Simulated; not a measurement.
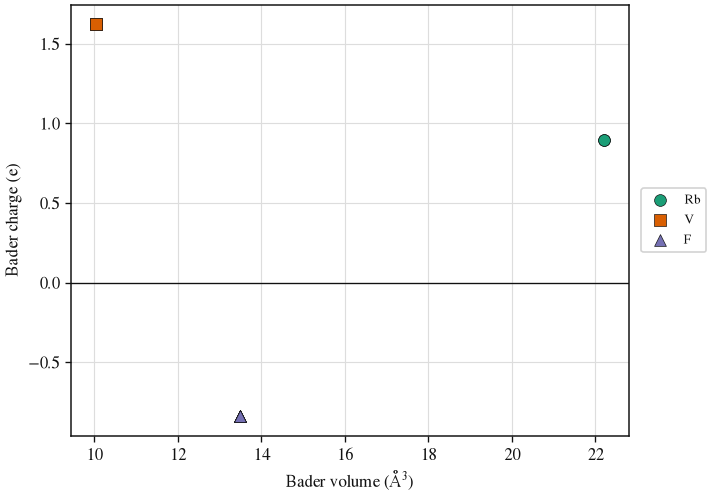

Bader charges of the atoms (positive: electrons lost), against the volumes of their basins.

System: RbVF₃, space group Pm-3m (No. 221), 10 atoms in the cell.

```cif
data_structure
_symmetry_space_group_name_H-M 'Pm-3m'
_symmetry_Int_Tables_number 221
_cell_length_a 4.1742
_cell_length_b 4.1742
_cell_length_c 4.1742
_cell_angle_alpha 90.000
_cell_angle_beta 90.000
_cell_angle_gamma 90.000
_cell_volume 72.73
loop_
_atom_site_label
_atom_site_type_symbol
_atom_site_symmetry_multiplicity
_atom_site_Wyckoff_symbol
_atom_site_fract_x
_atom_site_fract_y
_atom_site_fract_z
_atom_site_occupancy
Rb1 Rb 1 a 0.00000 0.00000 0.00000 1
F1 F 3 c 0.50000 0.50000 0.00000 1
V1 V 1 b 0.50000 0.50000 0.50000 1
```

Computed with an electronic-structure code: DFT with r2SCAN, PAW plane waves, Ueff = 1.19 eV on V d, spin-polarised, 3×6×6 k mesh, 500 eV cutoff.

### What are the charges by element?

The Bader charges are V +1.62 e, Rb +0.90 e and F −0.84 e. Summed over the cell, V gives up most (3.2 e) and F takes most (5.0 e).

### Which atoms take the most room?

Rb has the largest basins, 22.2 Å³ on average, and V the smallest, 10.1 Å³.

Time and hardware: the run behind this (10 atoms in its input) took 46 s of wall time on 2 threads (processor not recorded). The program was a development build.
